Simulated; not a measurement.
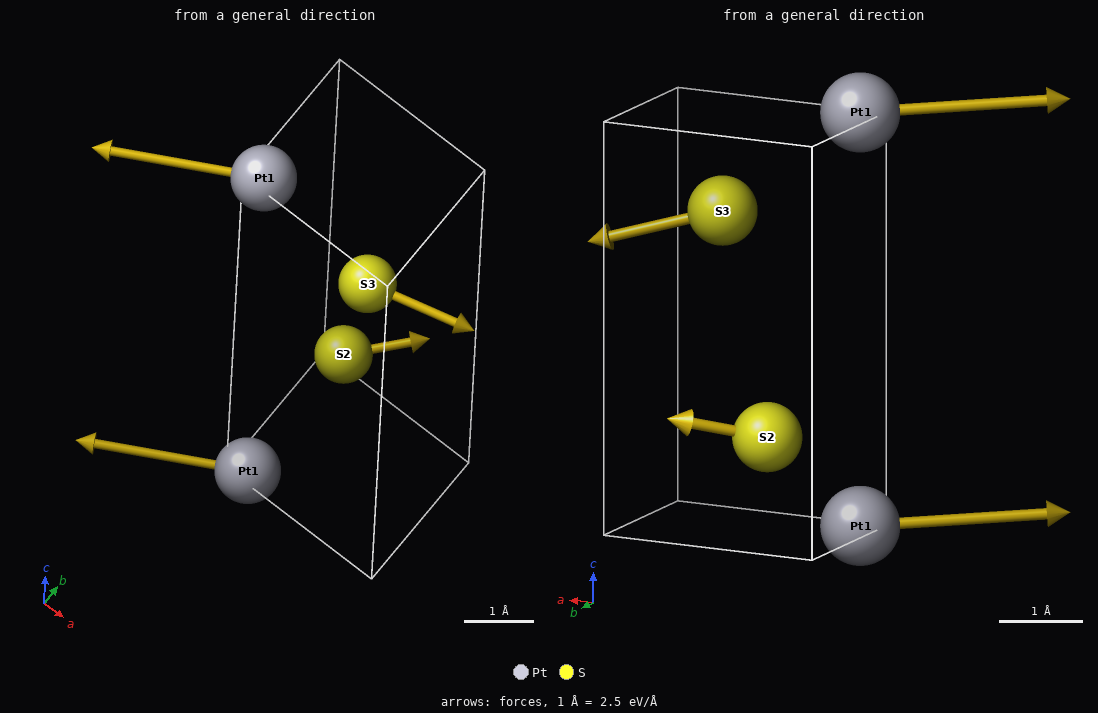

Spheres-only representation of a periodic structure, projected from two general directions. The simulation cell is outlined; an atom on or near a face, edge or corner is repeated at each equivalent position. The arrows are the computed forces on the atoms.

System: PtS2. All computed values are from DFT PBE, scalar-relativistic, plane waves, PAW. Settings: a cutoff energy of 420 eV, a 12×12×8 k-point grid, Gaussian smearing of 0.05 eV, no spin polarisation.

Q: Has this structure been optimised to equilibrium?

A: No. The atoms still feel forces of up to about 5.2 eV/Å, far above a usual threshold of 0.01 to 0.03 eV/Å.

Q: On which atom is the force largest?

A: Pt1, about 5.2 eV/Å.

Q: What is the mean force per element?

A: Mean magnitudes: about Pt 5.2 eV/Å, S 2.7 eV/Å.

Its origin is a structure as deposited in the Crystallography Open Database. The cell was then strained or its atoms displaced on purpose. The program was used for an electronic-structure calculation on it.

Cost: the PBE single point behind this (3 atoms in its input) took 41 s on one thread of virtual AMD Turin (Zen 5), with a peak memory of 0.85 GiB. The host was shared, so the time is rough. The program was a development build.
